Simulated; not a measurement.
A series of calculations on SiS2

Part 1: Relaxation

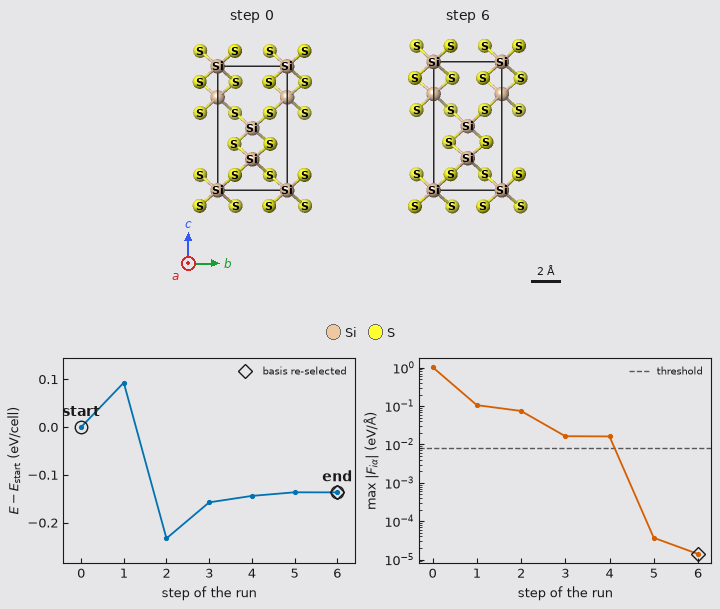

First and last geometry of a relaxation of solid SiS2 (set up in I-42d), with the history of the run. Style: ball-and-stick. Shown: the conventional cell (2 times the calculation's cell), along the a axis. Lengths and directions refer to the drawn axes.

Case: relaxed at 10 GPa.

Method: DFT PBEsol, scalar-relativistic, plane waves, PAW.

Input file:
```yaml
crystal:
  lattice:
    - [-2.4414298566, 2.4414298566, 4.35366879]
    - [2.4414298566, -2.4414298566, 4.35366879]
    - [2.4414298566, 2.4414298566, -4.35366879]
  atoms:
    - { symbol: Si, position: [0.0, 0.0, 0.0] }
    - { symbol: Si, position: [0.75, 0.25, 0.5] }
    - { symbol: S, position: [0.375, 0.38342794, 0.50842794] }
    - { symbol: S, position: [0.61657206, 0.125, -0.00842794] }
    - { symbol: S, position: [0.875, 0.86657206, 0.49157206] }
    - { symbol: S, position: [0.13342794, 0.625, 1.00842794] }
basis:
  ecutwfc: 420
kpoints:
  mp_grid: { grid: [8, 8, 8] }
hamiltonian:
  xc: pbesol
scf:
  occupations: { method: gaussian, width: 0.02 }
output:
  forces: true
  stress: true
  eigenvalues: true
relax:
  adjacent_minimum: "off"
  f_tol: 0.008
  max_steps: 50
  cell: { stress_tol: 0.08, p_target: 10.0 }
```

Run as
```bash
dft run input.yaml --threads 1 --pin off --max-ram 2560MiB --backend cpu --events-out ev --progress --plain --runs-dir out
```

What do the curves and the structures tell?

Answer. It converged. The largest moves relative to the cell, 0.077 Å, are those of S3, S4, S5 and S6. S3 goes along +a. Si stays in place. Cell: a = b 4.883 → 4.793 Å (−1.8 %), c 8.707 → 9.024 Å (+3.6 %). Volume −0.1 %. Some distances before and after: Si1–S3 2.066 → 2.107 Å. The space group stays I-42d (No. 122). After 5 accepted moves (6 points after the start) the energy has fallen by 0.136 eV per cell of the calculation. With the target pressure of 10 GPa, the enthalpy E + pV changes by −0.145 eV per cell of the calculation. Largest force component: 1 eV/Å at the start, under 0.0001 eV/Å at the end. The pressure goes from 15.47 to 10.00 GPa. At 1 point the geometry stayed and the basis and grid were re-selected for the new cell (energy shift of 0.2 meV per cell of the calculation at most each time).

Part 2: Relaxation

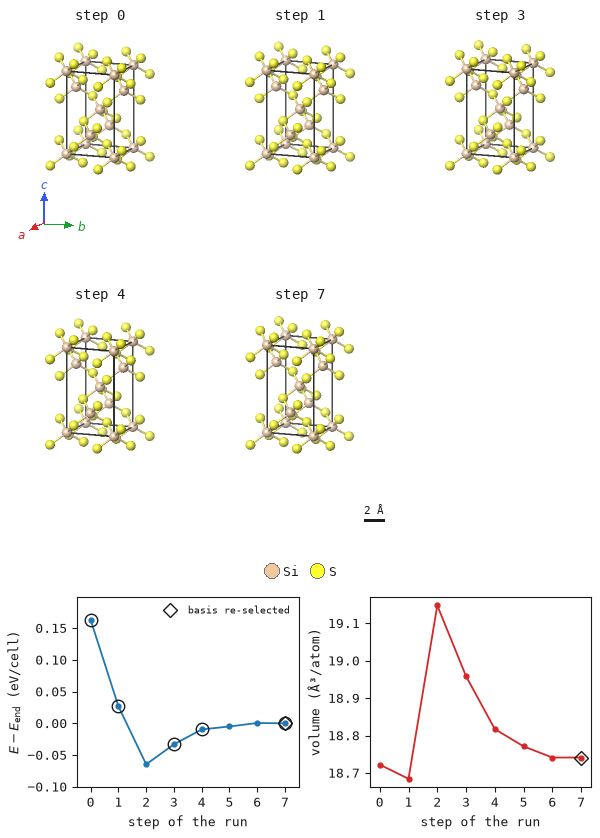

Frames of a relaxation of crystalline SiS₂ (set up in I-42d), marked on the history of the run. Style: ball-and-stick. Shown: the conventional cell (2 times the calculation's cell), slightly off an axis. Lengths and directions refer to the drawn axes.

Case: relaxed at 5 GPa.

The calculation used DFT PBEsol, scalar-relativistic, plane waves, PAW.

Input
```yaml
crystal:
  lattice:
    - [-2.5776260094, 2.5776260094, 4.2267794739]
    - [2.5776260094, -2.5776260094, 4.2267794739]
    - [2.5776260094, 2.5776260094, -4.2267794739]
  atoms:
    - { symbol: Si, position: [0.0, 0.0, 0.0] }
    - { symbol: Si, position: [0.75, 0.25, 0.5] }
    - { symbol: S, position: [0.375, 0.3650161699, 0.4900161699] }
    - { symbol: S, position: [0.6349838301, 0.125, 0.0099838301] }
    - { symbol: S, position: [0.875, 0.8849838301, 0.5099838301] }
    - { symbol: S, position: [0.1150161699, 0.625, 0.9900161699] }
basis:
  ecutwfc: 420
kpoints:
  mp_grid: { grid: [6, 6, 6] }
hamiltonian:
  xc: pbesol
scf:
  occupations: { method: gaussian, width: 0.02 }
output:
  forces: true
  stress: true
  eigenvalues: true
relax:
  adjacent_minimum: "off"
  f_tol: 0.008
  max_steps: 50
  cell: { stress_tol: 0.08, p_target: 5.0 }
```

Command:
```bash
dft run input.yaml --threads 1 --pin off --max-ram 2560MiB --backend cpu --events-out ev --progress --plain --runs-dir out
```

**Describe the path.**

The energy falls by 0.163 eV per cell of the calculation in 6 accepted moves (7 points after the start). With the target pressure of 5 GPa, the enthalpy E + pV changes by −0.160 eV per cell of the calculation. Largest force component: 1 eV/Å at the start, 0.00015 eV/Å at the end. Pressure: 10.88 GPa at the start and 5.01 GPa at the end. At 1 point the geometry stayed and the basis and grid were re-selected for the new cell (energy shift of 0.5 meV per cell of the calculation at most each time). The largest moves relative to the cell, 0.092 Å, are those of S3, S4, S5 and S6. S6 goes along +b. Si stays in place. The volume changes by +0.1 %, with a = b 5.155 → 5.015 Å (−2.7 %), c 8.454 → 8.943 Å (+5.8 %). Near-neighbour distances that change, for instance: Si1–S3 2.076 → 2.122 Å. Bond angles that change, for instance: S3–Si2–S5 118.8° → 116.4°, Si1–S5–Si2 106.8° → 104.7°. The space group stays I-42d (No. 122). The run took 67 s on 1 thread of Arm Neoverse V1, with other jobs on the host, peak memory 0.36 GiB. Energy changes below include the shifts from bases selected anew. From step 0 to 1: S atoms move most (0.07 Å), volume −0.2 %, energy −0.136 eV per cell of the calculation. From step 1 to 3: volume +1.5 %, energy −60.0 meV per cell of the calculation. From step 3 to 4: volume −0.7 %, energy +23.4 meV per cell of the calculation. From step 4 to 7: volume −0.4 %, energy +9.7 meV per cell of the calculation.

| step | E − E(0), meV/atom | largest force component, eV/Å | pressure, GPa | volume, Å³/atom | note |
| --- | --- | --- | --- | --- | --- |
| 0 | 0.00 | 1.0262 | 10.88 | 18.722 |  |
| 1 | -22.70 | 0.0659 | 6.11 | 18.684 |  |
| 2 | -37.96 | 0.0028 | 4.40 | 19.148 |  |
| 3 | -32.69 | 0.0180 | 4.78 | 18.958 |  |
| 4 | -28.79 | 0.0278 | 5.02 | 18.817 |  |
| 5 | -28.00 | 0.0039 | 5.01 | 18.771 |  |
| 6 | -27.10 | 0.0003 | 5.00 | 18.741 |  |
| 7 | -27.18 | 0.0002 | 5.01 | 18.741 | same geometry, new basis |

Part 3: Series

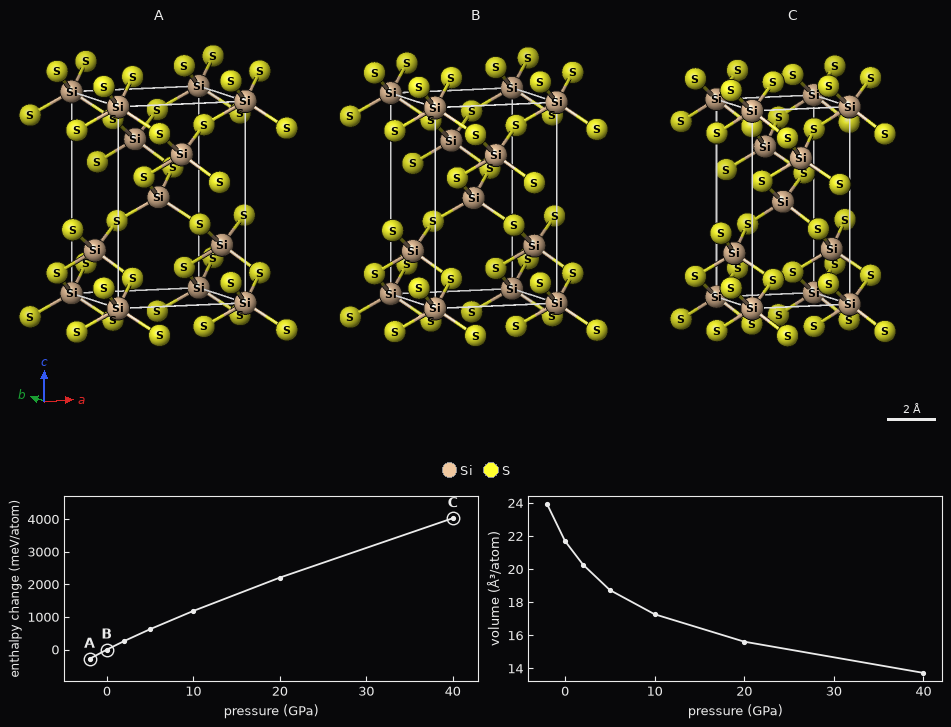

Members of a series of calculations on solid SiS$_{2}$ (set up in I-42d), marked on the first curve. The picture is a ball-and-stick view of the conventional cell (2 times the calculation's cell), seen slightly off an axis. Lengths and directions refer to the drawn axes.

Computed with DFT PBEsol, scalar-relativistic, plane waves, PAW. Settings: plane-wave cutoff 420 eV; occupations gaussian; smearing width 0.02 eV; no spin polarisation. The k-mesh is chosen for each cell (6×6×6, 8×8×8).

Q: How does the crystal respond to pressure?

A: The structure is relaxed at several pressures. A (pressure −2.0 GPa): enthalpy change −284 meV/atom, volume 23.93 Å³ per atom. B (pressure 0.0 GPa): enthalpy change 0.0 meV/atom, volume 21.70 Å³ per atom. C (pressure 40.0 GPa): enthalpy change 4028 meV/atom, volume 13.73 Å³ per atom. The rest compares A with C. Cell: a = b 5.764 → 4.412 Å (−23.5 %), c 8.643 → 8.466 Å (−2.0 %). Volume −42.6 %. Among the bonded contacts that change: S–Si 2.154 → 2.045 Å.
